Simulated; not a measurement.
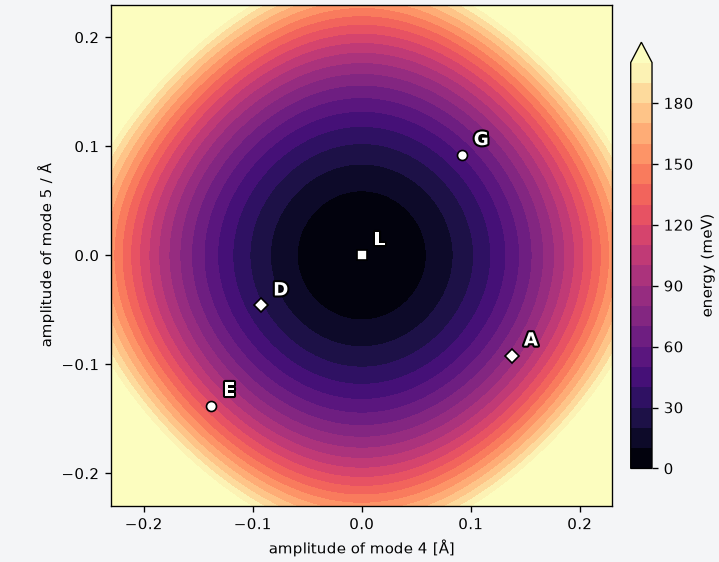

CaCl2 (Fm-3m, No. 225; 3 atoms in the cell). 
- The energy is mapped over two normal modes frozen in (zone-centre modes of the 3-atom cell of this scan).
- Coordinates scanned: (1) amplitude of mode 4 (157 cm⁻¹), largest displacement; (2) amplitude of mode 5 (157 cm⁻¹), largest displacement.
- Nothing is relaxed (the cell and all other modes fixed).
- Grid: 11 × 11 points; 21 points were computed and 100 follow by symmetry.
- Points are written as (first, second).
- Energies are in meV per cell, from the lowest grid point.
- Theory: DFT r2SCAN, scalar-relativistic, plane waves, PAW. Settings: cutoff 500 eV, k-mesh 6×6×6, gaussian smearing 0.05 eV, no spin polarisation.

Drawn: filled contours, one colour for all values above the top of the scale, lettered points. Between grid points the surface is interpolated.

> What kind of point is each of A, D, E, G, L: minimum, saddle, maximum or slope?

A: on a slope; D: on a slope; E: on a slope; G: on a slope; L: minimum. (In these two coordinates alone; a stationary point may lie a little off the grid point.)

> Rank the lettered points by energy, lowest first.

L (0 meV), D (31 meV), G (50 meV), A (84 meV), E (120 meV).

Run time: the run behind this (3 atoms in its input) took 4.5 min (wall time) on one thread of Arm Neoverse V2. The command was `dft run input.yaml --threads 1 --pin off --max-ram 2048MiB --backend cpu --events-out ev --progress --plain --runs-dir out`. The host was shared, and the program was a development build.
